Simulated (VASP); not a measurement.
Consider PbSe.

```xyz
8
Lattice="4.1916 0.0000 0.0000 0.0000 11.9316 0.0000 0.0000 0.0000 4.3285" Properties=species:S:1:pos:R:3 pbc="T T T"
Pb    0.0000    4.3937    3.2464
Pb    2.0958   10.3595    3.2464
Pb    0.0000    7.5379    1.0821
Pb    2.0958    1.5721    1.0821
Se    0.0000    1.6550    3.2464
Se    2.0958    7.6208    3.2464
Se    0.0000   10.2766    1.0821
Se    2.0958    4.3108    1.0821
```

Space group Cmcm; a cell that goes back to a database of computed crystals (as listed there, or changed since), not necessarily the ambient phase; not relaxed (largest force 0.4 eV/Å).

All numbers below come from Kohn-Sham DFT of a periodic cell, LDA, VASP PAW LDA potentials, recommended in VASP.

What will maps of the valence pseudo-density and electron localisation function show?

Pb–Se (3.01 Å): ρ at the midpoint is about 0.23 e/Å³; the ELF is about 0.30 at the midpoint.

Does the calculation make it a metal, or give it a gap?

It is gapped, with a Kohn–Sham gap of 0.99 eV on the k-point mesh, an upper bound to the gap of this method.

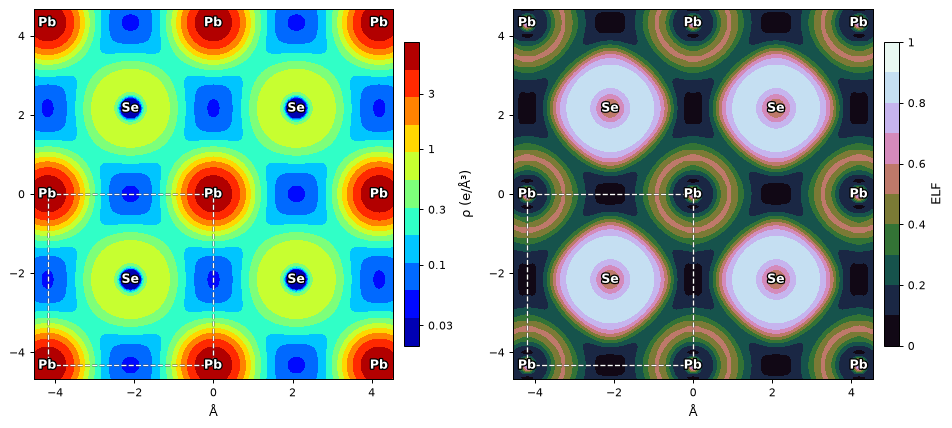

Computed valence pseudo-density and electron localisation function on the (010) plane of the conventional cell, in this order. 

Time and hardware: the LDA single point behind this (4 atoms in its input) took 2.2 min of wall time on one MPI rank of Intel Xeon Platinum 8375C (Ice Lake). The command was `mpirun -np 1 vasp_std > vasp.out`. The host was shared with other jobs, which can slow a run.
